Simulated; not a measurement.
# Two runs on Ba₇Ti₈O₂₄

System: Ba₇Ti₈O₂₄ (defect cell, 39 atoms in the cell).
Method of run 1: DFT PBE, scalar-relativistic, plane waves, PAW, spin-polarised.

The structure derives from an entry of the Crystallography Open Database. Text and figures count atoms from 1; the logs count them from 0 in places.

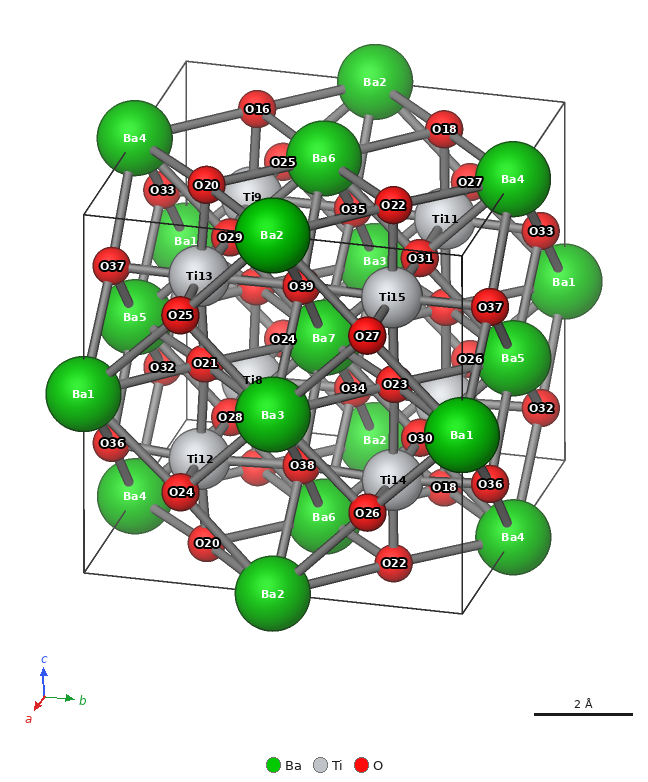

**Figure 1.** The structure (ball-and-stick view of the cell of the calculation, seen at an oblique angle; atoms are numbered from 1 in the order of the input). An atom can appear more than once, as a periodic image.

**Input file, run 1**
```yaml
crystal:
  lattice:
    - [5.654733, 3.264762, 4.636787]
    - [-5.654733, 3.264762, 4.636787]
    - [0.0, -6.529523, 4.636787]
  atoms:
    - { symbol: Ba, position: [-0.0003999298, -0.0010014643, 0.4991459972] }
    - { symbol: Ba, position: [-0.0003613928, 0.4988934082, -0.0006766967] }
    - { symbol: Ba, position: [0.000335021, 0.4992170318, 0.4995156233] }
    - { symbol: Ba, position: [0.4993935274, -0.0009872787, -0.000664798] }
    - { symbol: Ba, position: [0.4997658698, -0.0002919687, 0.499473014] }
    - { symbol: Ba, position: [0.4997092614, 0.4991622821, -6.8089e-06] }
    - { symbol: Ba, position: [0.4993351626, 0.4987463094, 0.4990996763] }
    - { symbol: Ti, position: [0.2394455543, 0.2389955458, 0.2391994378] }
    - { symbol: Ti, position: [0.2387144241, 0.2382078193, 0.7498344716] }
    - { symbol: Ti, position: [0.2387029765, 0.749643502, 0.2384917981] }
    - { symbol: Ti, position: [0.2379203605, 0.7480870801, 0.7483283127] }
    - { symbol: Ti, position: [0.750072564, 0.2382141529, 0.2384593903] }
    - { symbol: Ti, position: [0.7485720294, 0.2373893565, 0.7483148501] }
    - { symbol: Ti, position: [0.7484998996, 0.7480472997, 0.2376736956] }
    - { symbol: Ti, position: [0.7465280703, 0.7460160268, 0.7463090429] }
    - { symbol: O, position: [0.257982764, 0.2572403745, 0.0067411439], spin: 0.2 }
    - { symbol: O, position: [0.2544599223, 0.2537793142, 0.5096187739] }
    - { symbol: O, position: [0.2579072928, 0.7514078657, 0.0067399521], spin: 0.2 }
    - { symbol: O, position: [0.2545339777, 0.755534581, 0.5095603678] }
    - { symbol: O, position: [0.752069801, 0.2572788663, 0.0067011493], spin: 0.2 }
    - { symbol: O, position: [0.7563141399, 0.2538180149, 0.5095723514] }
    - { symbol: O, position: [0.7520433601, 0.7513050228, 0.0067336355], spin: 0.2 }
    - { symbol: O, position: [0.7558018341, 0.7551677533, 0.509541608] }
    - { symbol: O, position: [0.0071102755, 0.2572735388, 0.2576521148], spin: 0.2 }
    - { symbol: O, position: [0.0070552026, 0.2572528858, 0.7518031502], spin: 0.2 }
    - { symbol: O, position: [0.0071152311, 0.751406976, 0.2576368231], spin: 0.2 }
    - { symbol: O, position: [0.0071042959, 0.7512542698, 0.7516532933], spin: 0.2 }
    - { symbol: O, position: [0.5099915961, 0.2537732789, 0.254189178] }
    - { symbol: O, position: [0.509927642, 0.2537953766, 0.7559268611] }
    - { symbol: O, position: [0.509966046, 0.7555444459, 0.2541441412] }
    - { symbol: O, position: [0.5098911778, 0.7551361153, 0.75553481] }
    - { symbol: O, position: [0.2580499086, 0.0063041669, 0.2576838544], spin: 0.2 }
    - { symbol: O, position: [0.2579509618, 0.0063097901, 0.7517814698], spin: 0.2 }
    - { symbol: O, position: [0.25452383, 0.5091190247, 0.2541461036] }
    - { symbol: O, position: [0.2545213896, 0.5091300982, 0.7559914489] }
    - { symbol: O, position: [0.7521383918, 0.006347293, 0.2576025225], spin: 0.2 }
    - { symbol: O, position: [0.7520306031, 0.0063870718, 0.7516638665], spin: 0.2 }
    - { symbol: O, position: [0.7563265788, 0.5091615682, 0.254190791] }
    - { symbol: O, position: [0.7558081978, 0.509143878, 0.7554646526] }
magnetization:
  spin_polarized: true
basis:
  ecutwfc: 420
  fft_grid_basis: typed
kpoints:
  mp_grid: { grid: [3, 3, 3] }
hamiltonian:
  xc: pbe
  pseudopotentials: { kind: paw }
scf:
  occupations: { method: gaussian, width: 0.05 }
output:
  forces: true
  stress: false
  eigenvalues: true
  bader: true
  write_density: true
  volumetric_format: npy
  populations: true
```

Command:
```bash
dft run input.yaml --threads 4 --pin off --max-ram 10240MiB --backend cpu --events-out ev --progress --plain --runs-dir out
```

Hardware: 4 threads of Arm Neoverse N1, 98 GiB of memory available, shared host.

**Output, shortened to warnings, some set-up lines, iterations and results (run 1)**
```
Basis set: ecut = 420 eV, 9993 PW (Γ), exchange–correlation on 108×108×108 points (8 copies of the dense FFT grid, shifted against one another)
Symmetry: 1 space group operations
k-points: 14 of 27 (time reversal used)
Initial density: superposition of atomic densities (chi_scale 0.1, normalization cell, long waves kept (reshape's long-wave potential 0.19 eV rms))
[...]
SCF iter   1: F=—  HF=-75314.800226 eV  |F-HF|=—  |Δ(HF+E_count)|=         —  Δρ=3.38e-2 (↑3.38e-2 ↓3.36e-2)  dr2=4.24e1  dr2_m=6.96e-2  M=1.684 μB ∫|m|=2.117 μB  β_m=0.30  …
SCF iter   2: F=—  HF=-75309.607369 eV  |F-HF|=—  |Δ(HF+E_count)|=    5.19e0  Δρ=1.98e-2 (↑1.87e-2 ↓1.98e-2)  dr2=2.11e1  dr2_m=4.34e-2  M=1.884 μB ∫|m|=2.325 μB  β_m=0.47  …
SCF iter   3: F=—  HF=-75316.484594 eV  |F-HF|=—  |Δ(HF+E_count)|=    6.88e0  Δρ=1.22e-2 (↑1.02e-2 ↓1.22e-2)  dr2=7.22e0  dr2_m=3.49e-2  M=1.481 μB ∫|m|=1.934 μB  β_m=0.74  …
SCF iter   4: F=—  HF=-75318.935471 eV  |F-HF|=—  |Δ(HF+E_count)|=    2.45e0  Δρ=6.60e-3 (↑6.54e-3 ↓6.60e-3)  dr2=1.44e0  dr2_m=3.16e-2  M=0.702 μB ∫|m|=1.064 μB  β_m=0.81  …
SCF iter   5: F=—  HF=-75318.843764 eV  |F-HF|=—  |Δ(HF+E_count)|=   9.17e-2  Δρ=8.76e-3 (↑6.93e-3 ↓8.76e-3)  dr2=1.64e0  dr2_m=1.95e-2  M=0.537 μB ∫|m|=0.784 μB  β_m=0.71  …
[... 15 lines ...]
SCF iter  21: F=—  HF=-75318.753935 eV  |F-HF|=—  |Δ(HF+E_count)|=   2.62e-9  Δρ=1.74e-6 (↑1.30e-6 ↓1.74e-6)  dr2=4.40e-8  dr2_m=4.72e-9  M=0.476 μB ∫|m|=0.607 μB  β_m=0.75  …
SCF iter  22: F=—  HF=-75318.753935 eV  |F-HF|=—  |Δ(HF+E_count)|=  7.86e-10  Δρ=9.03e-7 (↑6.73e-7 ↓9.03e-7)  dr2=1.21e-8  dr2_m=1.50e-9  M=0.476 μB ∫|m|=0.607 μB  β_m=0.80  …
SCF iter  23: F=—  HF=-75318.753935 eV  |F-HF|=—  |Δ(HF+E_count)|=   2.12e-9  Δρ=8.93e-7 (↑5.74e-7 ↓8.93e-7)  dr2=1.31e-8  dr2_m=4.35e-10  M=0.476 μB ∫|m|=0.608 μB  β_m=0.70  …
SCF iter  24: F=-75318.753935 eV  HF=-75318.753935 eV  |F-HF|=2.76e-9  |Δ(HF+E_count)|=  6.11e-10  Δρ=3.85e-7 (↑3.85e-7 ↓3.26e-7)  dr2=3.62e-9  dr2_m=1.42e-10  M=0.476 μB …
SCF 1 converged in 24 iterations: F = -75318.753935 eV  dr2 = 3.62e-9
SCF converged after 24 iterations
Magnetization: 0.4762 μB (155.2381 up, 154.7619 down)
Absolute magnetization: 0.6079 μB (∫|ρ↑−ρ↓|, with the PAW one-centre terms)
Spin contamination: 0.0013 ħ² per cell (⟨S²⟩ above its minimum at these occupations)
Per-site moments (μB) at R_I (Å): [(-0.00010201000711302842, 1.1410518832449497), (-9.949448117212949e-5, 1.1411798040355456), (-6.303022264454604e-5, 1.131863756573857), (-0.00010468868259408878, 1.1411728549326765), (-5.734914683064595e-5, 1.131148549729458), (-6.038890876852464e-5, …
Free energy (F): -75318.753935 eV
Harris-Foulkes:  -75318.753935 eV  (|F-HF|=2.76e-9)
Internal energy: -75318.728009 eV  (E = F + TS)
E sigma→0 (E₀):  -75318.740972 eV
Entropy (-TS):   -0.025926 eV (-0.665 meV/atom)
Fermi energy:    9.018020 eV
--- Per-component energies (eV) ---
  E_band       = -1436.625359
  E_kinetic    = 7582.734999
  E_local      = -17993.771385  (includes V_loc(G=0)·N_el)
  E_nonlocal   = 1574.548725
  E_hartree    = 7029.979982
  E_xc         = -3756.306771
  E_vxc        = -4223.250795  (∫ρ·V_xc dr)
  E_paw        = -48730.815957  (= ΣΔE_a)
  E_vpaw       = -2436.904440  (= ΣTr[D̂ρ^β])
  E_aug_tail   = 0.058780  (compensation charges beyond the density's cutoff)
[...]
```

The input of run 2 differs as follows (lines with − go, lines with + come):
```diff
+total_charge: -1
```

What does this change do to the results?

The total energies belong to different systems, so their difference says nothing on which is more stable or more accurate. The net moment of the cell goes from 0.48 to 0.00 μB. The largest force goes from 0.029 to 0.074 eV/Å. A charged cell is computed with a uniform neutralising background, so its energy and pressure depend on the cell and aren't those of a real crystal. The SCF takes 19 iterations against 24.

**Output, shortened to warnings, some set-up lines, iterations and results (run 2)**
```
WARN: the starting moments were not kept: the SCF closed with an absolute magnetisation of 3.7e-5 μB, where they sum to 2.4 μB in size (12 sites). That is at most 0.1 of that sum. Measured as dr2_m measures the in/out step, that magnetisation stands 7.5e-11 eV from none, at or under the dr2_threshold of 1.0e-7 eV: it is no larger than a step whose dr2_m would equal this threshold. The system may …
Basis set: ecut = 420 eV, 9993 PW (Γ), exchange–correlation on 108×108×108 points (8 copies of the dense FFT grid, shifted against one another)
Symmetry: 1 space group operations
k-points: 14 of 27 (time reversal used)
Initial density: superposition of atomic densities (chi_scale 0.1, normalization cell, long waves kept (reshape's long-wave potential 0.19 eV rms))
[...]
SCF iter   1: F=—  HF=-75303.635632 eV  |F-HF|=—  |Δ(HF+E_count)|=         —  Δρ=3.61e-2 (↑3.61e-2 ↓3.01e-2)  dr2=3.93e1  dr2_m=1.32e-1  M=0.781 μB ∫|m|=1.164 μB  β_m=0.30  …
SCF iter   2: F=—  HF=-75299.568087 eV  |F-HF|=—  |Δ(HF+E_count)|=    4.07e0  Δρ=2.07e-2 (↑2.07e-2 ↓1.81e-2)  dr2=1.99e1  dr2_m=8.54e-2  M=0.676 μB ∫|m|=0.993 μB  β_m=0.49  …
SCF iter   3: F=—  HF=-75307.757850 eV  |F-HF|=—  |Δ(HF+E_count)|=    8.19e0  Δρ=1.18e-2 (↑9.56e-3 ↓1.18e-2)  dr2=6.53e0  dr2_m=3.87e-2  M=0.341 μB ∫|m|=0.585 μB  β_m=0.74  …
SCF iter   4: F=—  HF=-75309.623444 eV  |F-HF|=—  |Δ(HF+E_count)|=    1.87e0  Δρ=5.76e-3 (↑5.76e-3 ↓5.61e-3)  dr2=1.27e0  dr2_m=9.95e-4  M=0.078 μB ∫|m|=0.179 μB  β_m=0.83  …
SCF iter   5: F=—  HF=-75309.694830 eV  |F-HF|=—  |Δ(HF+E_count)|=   7.14e-2  Δρ=5.43e-3 (↑5.43e-3 ↓5.32e-3)  dr2=9.77e-1  dr2_m=3.80e-4  M=0.027 μB ∫|m|=0.066 μB  β_m=0.76  …
[... 10 lines ...]
SCF iter  16: F=—  HF=-75309.654121 eV  |F-HF|=—  |Δ(HF+E_count)|=   5.87e-7  Δρ=9.11e-6 (↑9.11e-6 ↓8.26e-6)  dr2=2.33e-6  dr2_m=2.63e-9  M=-0.000 μB ∫|m|=0.000 μB  β_m=0.69  …
SCF iter  17: F=—  HF=-75309.654121 eV  |F-HF|=—  |Δ(HF+E_count)|=   1.03e-7  Δρ=3.49e-6 (↑3.49e-6 ↓3.25e-6)  dr2=5.27e-7  dr2_m=9.53e-10  M=-0.000 μB ∫|m|=0.000 μB  β_m=0.72 …
SCF iter  18: F=—  HF=-75309.654121 eV  |F-HF|=—  |Δ(HF+E_count)|=   3.64e-8  Δρ=1.52e-6 (↑1.41e-6 ↓1.52e-6)  dr2=1.39e-7  dr2_m=1.08e-10  M=-0.000 μB ∫|m|=0.000 μB  β_m=0.79 …
SCF iter  19: F=-75309.654121 eV  HF=-75309.654121 eV  |F-HF|=1.21e-8  |Δ(HF+E_count)|=   1.95e-8  Δρ=8.05e-7 (↑7.90e-7 ↓8.05e-7)  dr2=2.68e-8  dr2_m=2.87e-11  M=0.000 μB …
SCF 1 converged in 19 iterations: F = -75309.654121 eV  dr2 = 2.68e-8
WARN: the starting moments were not kept: the SCF closed with an absolute magnetisation of 3.7e-5 μB, where they sum to 2.4 μB in size (12 sites). That is at most 0.1 of that sum. Measured as dr2_m measures the in/out step, that magnetisation stands 7.5e-11 eV from none, at or under the …
SCF converged after 19 iterations
Magnetization: 0.0000 μB (155.5000 up, 155.5000 down)
Absolute magnetization: 0.0000 μB (∫|ρ↑−ρ↓|, with the PAW one-centre terms)
Spin contamination: 0.0000 ħ² per cell (⟨S²⟩ above its minimum at these occupations)
[...]
```

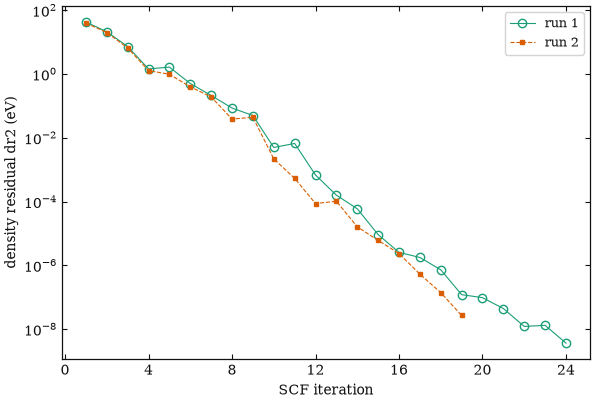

**Figure 2.** Convergence of the two runs: density residual dr2 against the SCF iteration. Run 1 takes 24 iterations in all, and run 2 takes 19.

**The two runs side by side**

| quantity | run 1 | run 2 |
| --- | --- | --- |
| outcome | converged | converged |
| free energy per atom (eV) | −1931.2501 | −1931.0168 |
| energy per atom, smearing taken to zero (eV) | −1931.2498 | −1931.0166 |
| gap on the mesh (eV) | 0.00 | 0.00 |
| net moment of the cell (μB) | 0.48 | 0.00 |
| absolute moment of the cell (μB) | 0.61 | 0.00 |
| largest force (eV/Å) | 0.029 | 0.074 |
| SCF iterations | 24 | 19 |
| irreducible k-points | 14 | 14 |
| plane waves at Γ | 9993 | 9993 |
| wall time (shared host) | 14 min | 13 min |

For run 2: Warnings: starting moments were lost or changed. The cell is charged and computed with a neutralising background, so its energy and pressure depend on the cell and aren't those of a real crystal.
